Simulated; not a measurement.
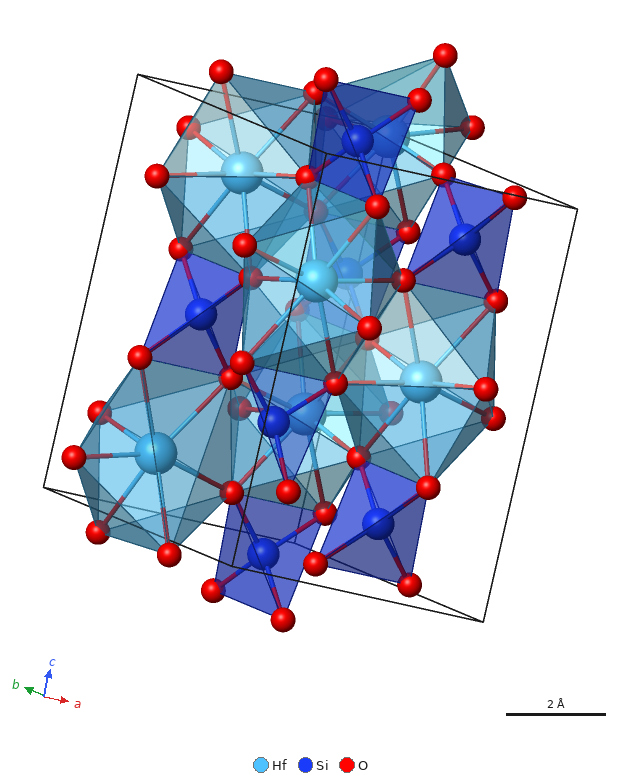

The starting structure (polyhedral view of the cell of the calculation, seen at an oblique angle; polyhedra are completed across the faces of the cell).

**Geometry relaxation of Hf6Si6O23 (charge +2) (part 1 of 5)**

The run: geometry relaxation of Hf6Si6O23 (defect cell, 35 atoms in the cell, total charge +2). Method and program: DFT PBE, scalar-relativistic, plane waves, PAW, spin-polarised.

The structure derives from a Materials Project entry. It belongs to a series of runs on one base structure; here: V_O, charge +2, atoms relaxed at the host's cell.

## The program's output
```
Engine: dft, aarch64-unknown-linux-gnu
Pseudopotentials: kind: paw
Pseudopotential: Hf, paw, valence charge 26, recommended cutoff 420 eV (normal), Hf.paw
Pseudopotential: Si, paw, valence charge 4, recommended cutoff 420 eV (normal), Si.paw
Pseudopotential: O, paw, valence charge 6, recommended cutoff 420 eV (normal), O.paw
Functional definition: PBE
  parameter kappa = 0.804
  parameter beta = 0.06672455060314922
  exchange = pbe_x(kappa = kappa, mu = beta*pi^2/3)
  correlation = pbe_c(beta = beta)
Crystal: 35 atoms, lattice volume = 398.383 Å³
Basis set: ecut = 420 eV, 7671 PW (Γ), exchange–correlation on 90×90×144 points (8 copies of the dense FFT grid, shifted against one another)
Bands: 194, of which v1, the nominal top of the filled ones, is band 158 counted from 1 (157 counted from 0)
Symmetry: 1 space group operations
Space group: P1 (ITA 1), of the structure as read, at distance tolerance 7.4e-5 Å
Magnetic group: BNS 1.1 (UNI 1), of the structure as read, at distance tolerance 7.4e-5 Å
k-points: 8
Non-local potential: Hf, projectors of the file, l = 0: 3, l = 1: 2, l = 2: 2, l = 3: 3
Non-local potential: Si, projectors of the file, l = 0: 2, l = 1: 2, l = 2: 2
Non-local potential: O, projectors of the file, l = 0: 2, l = 1: 2, l = 2: 1
PAW form: soft (Blöchl's): semilocal exchange-correlation on the pseudo side does not see the compensation charge
PAW one-centre angular grid: Hf, 590 points (default); XC on 64 Gauss nodes
PAW one-centre angular grid: Si, 110 points (default); XC on 64 Gauss nodes
PAW one-centre angular grid: O, 110 points (default); XC on 64 Gauss nodes
Initial density: superposition of atomic densities (chi_scale 0.1, normalization cell, long waves kept (reshape's long-wave potential 0.16 eV rms))
Starting moments: Σ|m| = 2 μB on 1 of 35 sites
Initial wavefunctions: pseudopotential atomic-orbital guess
Functional: x = pbe(κ = 0.804, μ = 0.2195149727645171), c = pbe(β = 0.06672455060314922)
SCF iter   1: F=—  HF=-111302.251852 eV  |F-HF|=—  |Δ(HF+E_count)|=         —  Δρ=6.36e-2 (↑6.36e-2 ↓6.12e-2)  dr2=1.15e2  dr2_m=3.53e-1  M=0.000 μB ∫|m|=0.386 μB  β_m=0.30  ethr=3.10e-3  ⟨swp⟩=6.0  Hψ=10617  notcnv=0  defer=290
preconditioner: auto → Resta (q_TF=auto, 2.625 Å⁻¹)  ε∞=4.9  [insulator: Δε(μ)=1.162 eV  Ē_g=15.332 eV  σ=0.020 eV  W_gap=1.00  n_scr=118 (ndim 8)  ℏωp=30.5 eV  f_vac=0.001  D(μ)=0.00/eV (n_scr^D=0)  ε∞_Penn≈4.9]
spin=Collinear: Resta preconditioning applied to the charge; magnetization (m = ρ↑ − ρ↓) channel mixes plain (no charge-response kernel on spin).
SCF iter   2: F=—  HF=-111280.663754 eV  |F-HF|=—  |Δ(HF+E_count)|=    2.16e1  Δρ=4.06e-2 (↑4.06e-2 ↓3.90e-2)  dr2=4.29e1  dr2_m=1.80e-1  M=0.000 μB ∫|m|=0.331 μB  β_m=0.30  ethr=3.10e-3  ⟨swp⟩=3.0  Hψ=6356  notcnv=0  defer=454
SCF iter   3: F=—  HF=-111266.820721 eV  |F-HF|=—  |Δ(HF+E_count)|=    1.38e1  Δρ=1.49e-2 (↑1.49e-2 ↓1.43e-2)  dr2=3.98e0  dr2_m=8.50e-2  M=0.000 μB ∫|m|=0.334 μB  β_m=0.30  ethr=3.10e-3  ⟨swp⟩=4.2  Hψ=7764  notcnv=0  defer=450
SCF iter   4: F=—  HF=-111265.913421 eV  |F-HF|=—  |Δ(HF+E_count)|=   9.07e-1  Δρ=9.40e-3 (↑8.98e-3 ↓9.40e-3)  dr2=7.56e-1  dr2_m=4.14e-2  M=0.000 μB ∫|m|=0.307 μB  β_m=0.30  ethr=1.26e-3  ⟨swp⟩=3.6  Hψ=5759  notcnv=0  defer=470
SCF iter   5: F=—  HF=-111266.406942 eV  |F-HF|=—  |Δ(HF+E_count)|=   4.94e-1  Δρ=4.61e-3 (↑4.56e-3 ↓4.61e-3)  dr2=2.10e-1  dr2_m=2.20e-2  M=0.000 μB ∫|m|=0.249 μB  β_m=0.30  ethr=2.39e-4  ⟨swp⟩=3.2  Hψ=5790  notcnv=0  defer=486
SCF iter   6: F=—  HF=-111266.366738 eV  |F-HF|=—  |Δ(HF+E_count)|=   4.02e-2  Δρ=3.22e-3 (↑3.17e-3 ↓3.22e-3)  dr2=8.66e-2  dr2_m=1.21e-2  M=0.000 μB ∫|m|=0.211 μB  β_m=0.30  ethr=6.65e-5  ⟨swp⟩=2.6  Hψ=5077  notcnv=0  defer=490
SCF iter   7: F=—  HF=-111266.332132 eV  |F-HF|=—  |Δ(HF+E_count)|=   3.46e-2  Δρ=1.64e-3 (↑1.64e-3 ↓1.61e-3)  dr2=9.80e-3  dr2_m=7.07e-3  M=0.000 μB ∫|m|=0.174 μB  β_m=0.30  ethr=2.74e-5  ⟨swp⟩=3.3  Hψ=5297  notcnv=0  defer=490
Mixer restart at iter 7: flushing history
spin-set hold released at iteration 7 (site moments contracting): the magnetisation degrees of freedom join the quasi-Newton model from the next iteration; the mixer history was flushed
SCF iter   8: F=—  HF=-111266.344221 eV  |F-HF|=—  |Δ(HF+E_count)|=   1.21e-2  Δρ=1.25e-3 (↑1.25e-3 ↓1.23e-3)  dr2=5.87e-3  dr2_m=4.26e-3  M=0.000 μB ∫|m|=0.144 μB  β_m=0.65  ethr=3.10e-6  ⟨swp⟩=2.0  Hψ=5592  notcnv=0  defer=490
SCF iter   9: F=—  HF=-111266.363829 eV  |F-HF|=—  |Δ(HF+E_count)|=   1.96e-2  Δρ=3.90e-4 (↑3.31e-4 ↓3.90e-4)  dr2=4.52e-4  dr2_m=3.83e-4  M=0.000 μB ∫|m|=0.050 μB  β_m=0.67  ethr=1.86e-6  ⟨swp⟩=3.1  Hψ=6396  notcnv=0  defer=490
SCF iter  10: F=—  HF=-111266.364302 eV  |F-HF|=—  |Δ(HF+E_count)|=   4.73e-4  Δρ=2.14e-4 (↑2.14e-4 ↓2.07e-4)  dr2=1.94e-4  dr2_m=1.13e-4  M=0.000 μB ∫|m|=0.024 μB  β_m=0.71  ethr=1.43e-7  ⟨swp⟩=2.6  Hψ=5312  notcnv=0  defer=490
SCF iter  11: F=—  HF=-111266.364449 eV  |F-HF|=—  |Δ(HF+E_count)|=   1.47e-4  Δρ=1.24e-4 (↑1.24e-4 ↓8.16e-5)  dr2=4.45e-5  dr2_m=3.19e-5  M=0.000 μB ∫|m|=0.015 μB  β_m=0.85  ethr=6.14e-8  ⟨swp⟩=2.0  Hψ=5105  notcnv=0  defer=490
SCF iter  12: F=—  HF=-111266.364543 eV  |F-HF|=—  |Δ(HF+E_count)|=   9.42e-5  Δρ=8.26e-5 (↑4.39e-5 ↓8.26e-5)  dr2=4.38e-5  dr2_m=3.39e-6  M=0.000 μB ∫|m|=0.006 μB  β_m=0.70  ethr=7.12e-9  ⟨swp⟩=18.9  Hψ=34959  notcnv=0
iter 13 did not close the SCF: its close was put off for a magnetic moment that had not settled (scf_convergence_deferred on its scf_iter line)
SCF iter  13: F=-111266.364546 eV  HF=-111266.364545 eV  |F-HF|=7.45e-7  |Δ(HF+E_count)|=   1.95e-6  Δρ=1.15e-5 (↑9.93e-6 ↓1.15e-5)  dr2=3.56e-7  dr2_m=3.02e-7  M=0.000 μB ∫|m|=0.002 μB  β_m=0.85  ethr=7.12e-9  ⟨swp⟩=9.5  Hψ=24448  notcnv=0
SCF iter  14: F=-111266.364547 eV  HF=-111266.364547 eV  |F-HF|=1.62e-7  |Δ(HF+E_count)|=   1.40e-6  Δρ=7.00e-6 (↑6.01e-6 ↓7.00e-6)  dr2=3.43e-7  dr2_m=5.74e-8  M=0.000 μB ∫|m|=0.001 μB  ethr=1.13e-10  ⟨swp⟩=7.0  Hψ=21778  notcnv=0
WARN: the starting moments were not kept: the SCF closed with an absolute magnetisation of 7.3e-4 μB, where they sum to 2 μB in size (1 site). That is at most 0.1 of that sum. Measured as dr2_m measures the in/out step, that magnetisation stands 4.1e-8 eV from none, at or under the dr2_threshold of 2.3e-5 eV: it is no larger than a step whose dr2_m would equal this threshold. The system may hold no moment; this SCF shows only that its start led to no more than that. To try another start: raise the starting moments (crystal.atoms[].spin, magnetization.per_species, magnetization.initial_magnetization, or on a non-collinear deck that types none of these the spinor_matrix: blocks that start its atoms; where the total moment is fixed, keep their sum and leave initial_magnetization as it is; typed ones take the place of any that the run laid by itself, positive ones on a crystal's lanthanoids without a Hubbard term where scf.initial_density.shell_occupations: [] is typed) or, if the notice of its spin-set hold's release reads "site moments contracting" or "site moments show no strong build", lengthen the hold (scf.mixing.spin_hold: { on: { confirm: 4 } }). Each may lead to a state that holds a moment. A second SCF, from the converged charge density, with the starting moments and any scf.initial_density.shell_occupations laid on it anew, would have followed, and was not run: the deck does not ask for one (magnetization.retry_lost_moments is false, the default). To let it run, set magnetization.retry_lost_moments: true and run the deck again, where that key's refused combinations let it; where memory then withholds it, that run's warning says so.
SCF 1 converged in 14 iterations: F = -111266.364547 eV  dr2 = 3.43e-7
  greatest PAW one-centre occupation: 0.999 electrons in one spin orbital (limit 2), on the Hf atom at site 3 (counted from 0), in its partial waves of l = 0
relax step   1: F+E_penalty+E_count = -111266.36454667 eV  Δ(F+E_penalty+E_count) = +0.000e0 eV  max|allowed force component| = 3.259e0 eV/Å  Δτ_max = 0.0000 Å  (14 SCF iters, dr2 threshold 2.25e-5 eV, accepted)
Initial density: handed on by an earlier stage of this run
Starting moments: Σ|m| = 2 μB on 1 of 35 sites; this step starts from the density that it was given
Initial wavefunctions: those handed on with the density
iter 1 solved again at ethr=4.92e-4 eV; its pass at ethr=3.10e-3 eV (dr2=1.55e0 eV) is discarded
SCF iter   1: F=—  HF=-111267.424066 eV  |F-HF|=—  |Δ(HF+E_count)|=         —  Δρ=1.12e-2 (↑1.12e-2 ↓1.11e-2)  dr2=1.56e0  dr2_m=1.32e-2  M=0.000 μB ∫|m|=0.102 μB  β_m=0.30  ethr=4.92e-4  ⟨swp⟩=1.0  Hψ=13291  notcnv=0  defer=384
preconditioner: auto → Resta (q_TF=auto, 2.625 Å⁻¹)  ε∞=4.5  [insulator: Δε(μ)=1.707 eV  Ē_g=17.325 eV  σ=0.020 eV  W_gap=1.00  n_scr=118 (ndim 8)  ℏωp=32.4 eV  f_vac=0.072  D(μ)=0.00/eV (n_scr^D=0)  ε∞_Penn≈4.5]
spin=Collinear: Resta preconditioning applied to the charge; magnetization (m = ρ↑ − ρ↓) channel mixes plain (no charge-response kernel on spin).
SCF iter   2: F=—  HF=-111267.133598 eV  |F-HF|=—  |Δ(HF+E_count)|=   2.90e-1  Δρ=7.24e-3 (↑7.24e-3 ↓7.11e-3)  dr2=6.07e-1  dr2_m=6.92e-3  M=0.000 μB ∫|m|=0.085 μB  β_m=0.53  ethr=4.92e-4  ⟨swp⟩=3.0  Hψ=5196  notcnv=0  defer=384
SCF iter   3: F=—  HF=-111266.980488 eV  |F-HF|=—  |Δ(HF+E_count)|=   1.53e-1  Δρ=1.46e-3 (↑1.46e-3 ↓1.41e-3)  dr2=1.46e-2  dr2_m=5.11e-4  M=0.000 μB ∫|m|=0.038 μB  β_m=0.65  ethr=1.92e-4  ⟨swp⟩=3.6  Hψ=5371  notcnv=0  defer=464
SCF iter   4: F=—  HF=-111266.984854 eV  |F-HF|=—  |Δ(HF+E_count)|=   4.37e-3  Δρ=5.89e-4 (↑5.89e-4 ↓5.45e-4)  dr2=3.42e-3  dr2_m=9.49e-5  M=0.000 μB ∫|m|=0.018 μB  β_m=0.68  ethr=4.62e-6  ⟨swp⟩=2.5  Hψ=5740  notcnv=0  defer=476
SCF iter   5: F=—  HF=-111266.985085 eV  |F-HF|=—  |Δ(HF+E_count)|=   2.31e-4  Δρ=1.40e-4 (↑1.40e-4 ↓1.29e-4)  dr2=2.39e-4  dr2_m=1.52e-5  M=0.000 μB ∫|m|=0.006 μB  β_m=0.80  ethr=1.08e-6  ⟨swp⟩=2.0  Hψ=5139  notcnv=0  defer=476
SCF iter   6: F=—  HF=-111266.985192 eV  |F-HF|=—  |Δ(HF+E_count)|=   1.07e-4  Δρ=8.80e-5 (↑7.77e-5 ↓8.80e-5)  dr2=9.06e-5  dr2_m=2.28e-6  M=0.000 μB ∫|m|=0.002 μB  β_m=0.71  ethr=7.57e-8  ⟨swp⟩=2.0  Hψ=5275  notcnv=0  defer=476
iter 7 did not close the SCF: its close was put off for a magnetic moment that had not settled (scf_convergence_deferred on its scf_iter line)
SCF iter   7: F=-111266.985183 eV  HF=-111266.985181 eV  |F-HF|=1.23e-6  |Δ(HF+E_count)|=   1.07e-5  Δρ=2.34e-5 (↑2.34e-5 ↓2.07e-5)  dr2=8.33e-6  dr2_m=3.34e-7  M=0.000 μB ∫|m|=0.001 μB  β_m=0.74  ethr=2.87e-8  ⟨swp⟩=17.6  Hψ=31162  notcnv=0
SCF iter   8: F=-111266.985186 eV  HF=-111266.985186 eV  |F-HF|=1.42e-7  |Δ(HF+E_count)|=   4.65e-6  Δρ=1.06e-5 (↑9.86e-6 ↓1.06e-5)  dr2=1.78e-6  dr2_m=4.23e-8  M=0.000 μB ∫|m|=0.000 μB  ethr=2.64e-9  ⟨swp⟩=8.5  Hψ=23195  notcnv=0
the starting moments were not kept: the SCF closed with an absolute magnetisation of 2.6e-4 μB, where they sum to 2 μB in size (1 site). That is at most 0.1 of that sum. Measured as dr2_m measures the in/out step, that magnetisation stands 1.2e-8 eV from none, at or under the dr2_threshold of 1.0e-4 eV: it is no larger than a step whose dr2_m would equal this threshold.
SCF 2 converged in 8 iterations: F = -111266.985186 eV  dr2 = 1.78e-6
[... from here on the iterations of each SCF are left out, up to the last one ...]
relax step   2: F+E_penalty+E_count = -111266.98518613 eV  Δ(F+E_penalty+E_count) = -6.206e-1 eV  max|allowed force component| = 2.492e0 eV/Å  Δτ_max = 0.1860 Å  (8 SCF iters, dr2 threshold 1.00e-4 eV, accepted)
[... from here on the SCF iterations and repeated set-up lines of each step are left out, up to the last step ...]
SCF 3 converged in 7 iterations: F = -111267.332567 eV  dr2 = 3.43e-6
relax step   3: F+E_penalty+E_count = -111267.33256746 eV  Δ(F+E_penalty+E_count) = -3.474e-1 eV  max|allowed force component| = 1.380e0 eV/Å  Δτ_max = 0.1379 Å  (7 SCF iters, dr2 threshold 1.00e-4 eV, accepted)
SCF 4 converged in 6 iterations: F = -111267.532504 eV  dr2 = 2.67e-5
relax step   4: F+E_penalty+E_count = -111267.53250434 eV  Δ(F+E_penalty+E_count) = -1.999e-1 eV  max|allowed force component| = 5.761e-1 eV/Å  Δτ_max = 0.1205 Å  (6 SCF iters, dr2 threshold 1.00e-4 eV, accepted)
SCF 5 converged in 8 iterations: F = -111267.595873 eV  dr2 = 1.39e-6
relax step   5: F+E_penalty+E_count = -111267.59587294 eV  Δ(F+E_penalty+E_count) = -6.337e-2 eV  max|allowed force component| = 4.195e-1 eV/Å  Δτ_max = 0.1894 Å  (8 SCF iters, dr2 threshold 5.78e-5 eV, accepted)
SCF 6 converged in 6 iterations: F = -111267.612545 eV  dr2 = 3.44e-6
relax step   6: F+E_penalty+E_count = -111267.61254504 eV  Δ(F+E_penalty+E_count) = -1.667e-2 eV  max|allowed force component| = 4.090e-1 eV/Å  Δτ_max = 0.0284 Å  (6 SCF iters, dr2 threshold 3.07e-5 eV, accepted)
SCF 7 converged in 6 iterations: F = -111267.640550 eV  dr2 = 9.67e-6
relax step   7: F+E_penalty+E_count = -111267.64054952 eV  Δ(F+E_penalty+E_count) = -2.800e-2 eV  max|allowed force component| = 3.536e-1 eV/Å  Δτ_max = 0.0810 Å  (6 SCF iters, dr2 threshold 8.87e-5 eV, accepted)
SCF 8 converged in 6 iterations: F = -111267.770543 eV  dr2 = 6.35e-5
relax step   8: F+E_penalty+E_count = -111267.77054298 eV  Δ(F+E_penalty+E_count) = -1.300e-1 eV  max|allowed force component| = 9.672e-1 eV/Å  Δτ_max = 0.1961 Å  (6 SCF iters, dr2 threshold 9.34e-5 eV, accepted)
SCF 9 converged in 6 iterations: F = -111268.093347 eV  dr2 = 2.95e-5
relax step   9: F+E_penalty+E_count = -111268.09334681 eV  Δ(F+E_penalty+E_count) = -3.228e-1 eV  max|allowed force component| = 1.211e0 eV/Å  Δτ_max = 0.2000 Å  (6 SCF iters, dr2 threshold 1.00e-4 eV, accepted)
SCF 10 converged in 5 iterations: F = -111268.272270 eV  dr2 = 3.14e-5
relax step  10: F+E_penalty+E_count = -111268.27227024 eV  Δ(F+E_penalty+E_count) = -1.789e-1 eV  max|allowed force component| = 8.362e-1 eV/Å  Δτ_max = 0.1167 Å  (5 SCF iters, dr2 threshold 1.00e-4 eV, accepted)
SCF 11 converged in 5 iterations: F = -111268.324207 eV  dr2 = 3.69e-5
relax step  11: F+E_penalty+E_count = -111268.32420722 eV  Δ(F+E_penalty+E_count) = -5.194e-2 eV  max|allowed force component| = 7.920e-1 eV/Å  Δτ_max = 0.1312 Å  (5 SCF iters, dr2 threshold 1.00e-4 eV, accepted)
SCF 12 converged in 5 iterations: F = -111268.342741 eV  dr2 = 1.23e-5
relax step  12: F+E_penalty+E_count = -111268.34274129 eV  Δ(F+E_penalty+E_count) = -1.853e-2 eV  max|allowed force component| = 2.100e-1 eV/Å  Δτ_max = 0.0384 Å  (5 SCF iters, dr2 threshold 1.00e-4 eV, accepted)
SCF 13 converged in 5 iterations: F = -111268.347320 eV  dr2 = 2.03e-6
relax step  13: F+E_penalty+E_count = -111268.34731958 eV  Δ(F+E_penalty+E_count) = -4.578e-3 eV  max|allowed force component| = 2.506e-2 eV/Å  Δτ_max = 0.0175 Å  (5 SCF iters, dr2 threshold 3.10e-6 eV, accepted)
iter 1 solved again at ethr=6.43e-10 eV; its pass at ethr=3.10e-3 eV (dr2=2.03e-6 eV) is discarded
SCF iter   1: F=—  HF=-111268.347319 eV  |F-HF|=—  |Δ(HF+E_count)|=         —  Δρ=1.07e-5 (↑1.07e-5 ↓1.06e-5)  dr2=2.03e-6  dr2_m=7.79e-9  M=0.000 μB ∫|m|=0.000 μB  β_m=0.30  ethr=6.43e-10  ⟨swp⟩=1.0  Hψ=7296  notcnv=0
preconditioner: auto → Resta (q_TF=auto, 2.625 Å⁻¹)  ε∞=4.5  [insulator: Δε(μ)=4.032 eV  Ē_g=17.412 eV  σ=0.020 eV  W_gap=1.00  n_scr=118 (ndim 8)  ℏωp=32.4 eV  f_vac=0.078  D(μ)=0.00/eV (n_scr^D=0)  ε∞_Penn≈4.5]
spin=Collinear: Resta preconditioning applied to the charge; magnetization (m = ρ↑ − ρ↓) channel mixes plain (no charge-response kernel on spin).
SCF iter   2: F=—  HF=-111268.347320 eV  |F-HF|=—  |Δ(HF+E_count)|=   1.75e-7  Δρ=8.10e-6 (↑8.10e-6 ↓8.07e-6)  dr2=1.31e-6  dr2_m=4.50e-9  M=0.000 μB ∫|m|=0.000 μB  β_m=0.64  ethr=6.43e-10  ⟨swp⟩=2.0  Hψ=2778  notcnv=0
SCF iter   3: F=—  HF=-111268.347320 eV  |F-HF|=—  |Δ(HF+E_count)|=   5.58e-7  Δρ=3.23e-6 (↑3.23e-6 ↓3.21e-6)  dr2=2.25e-7  dr2_m=2.32e-10  M=0.000 μB ∫|m|=0.000 μB  β_m=0.61  ethr=4.13e-10  ⟨swp⟩=2.0  Hψ=4768  notcnv=0
SCF iter   4: F=-111268.347320 eV  HF=-111268.347320 eV  |F-HF|=7.92e-9  |Δ(HF+E_count)|=   5.86e-8  Δρ=9.58e-7 (↑9.58e-7 ↓9.41e-7)  dr2=1.28e-8  dr2_m=4.24e-11  M=0.000 μB ∫|m|=0.000 μB  ethr=3.16e-11  ⟨swp⟩=10.2  Hψ=21935  notcnv=0
the starting moments were not kept: the SCF closed with an absolute magnetisation of 2.8e-6 μB, where they sum to 2 μB in size (1 site). That is at most 0.1 of that sum. Measured as dr2_m measures the in/out step, that magnetisation stands 1.2e-12 eV from none, at or under the dr2_threshold of 1.0e-7 eV: it is no larger than a step whose dr2_m would equal this threshold.
SCF 14 converged in 4 iterations: F = -111268.347320 eV  dr2 = 1.28e-8
relax step  14: F+E_penalty+E_count = -111268.34732012 eV  Δ(F+E_penalty+E_count) = -5.444e-7 eV  max|allowed force component| = 2.484e-2 eV/Å  Δτ_max = 0.0000 Å  (4 SCF iters, accepted)
```

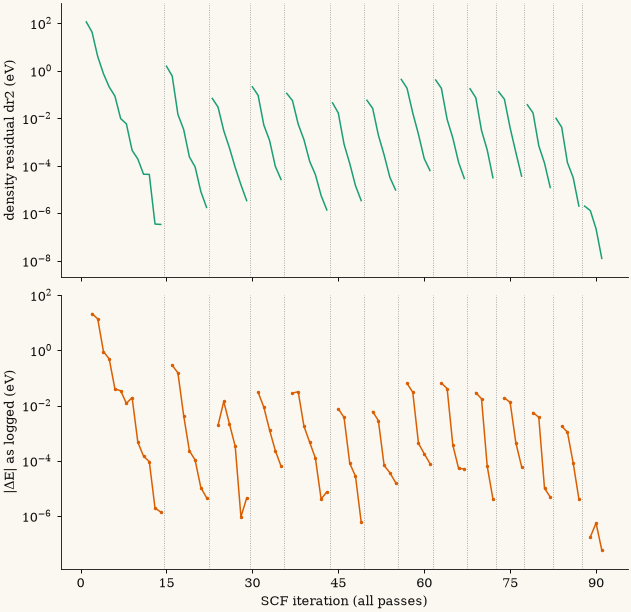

Convergence of the self-consistent field: density residual dr2 and size of the energy change against the SCF iteration. The dotted lines part the SCF passes of the relaxation: geometry steps, rejected trials and re-solves on a re-selected basis. The 14 passes take 4 to 14 iterations each, 91 in all.

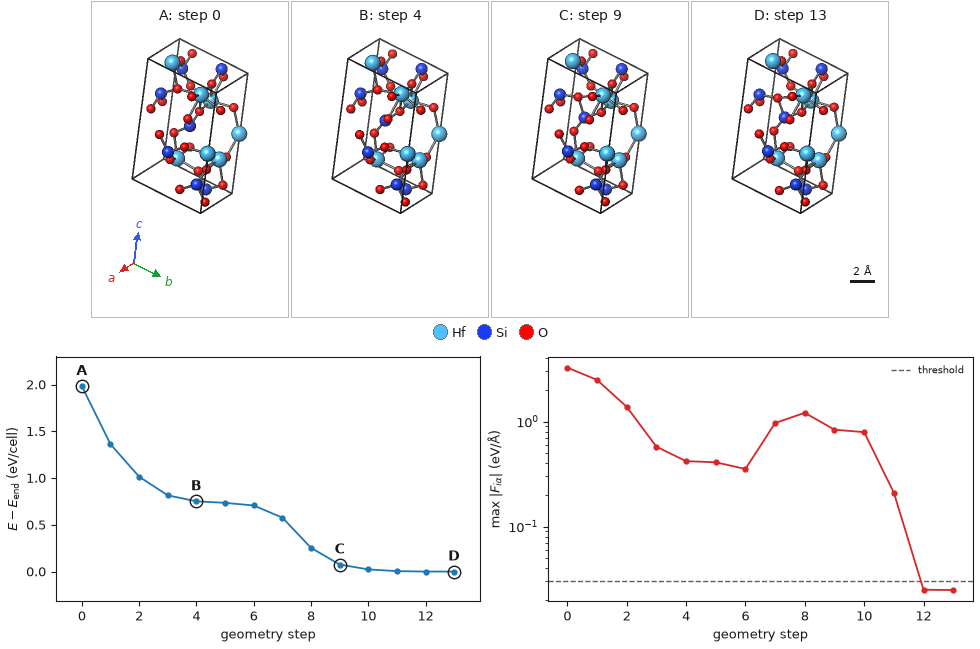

Frames of the relaxation (ball-and-stick view of the cell of the calculation (origin shifted), seen slightly off an axis) above the curves, on which the letters mark them (the first geometry is step 0 here and step 1 in the log).

Cost: the PBE relaxation behind this (35 atoms in its input) took 4.5 min on 8 threads of Arm Neoverse V1, with a peak memory of 3 GiB. Command: `dft run input.yaml --threads 8 --pin off --max-ram 16384MiB --backend cpu --events-out ev --progress --plain --runs-dir out`. The machine was shared with other jobs. The program was a development build.
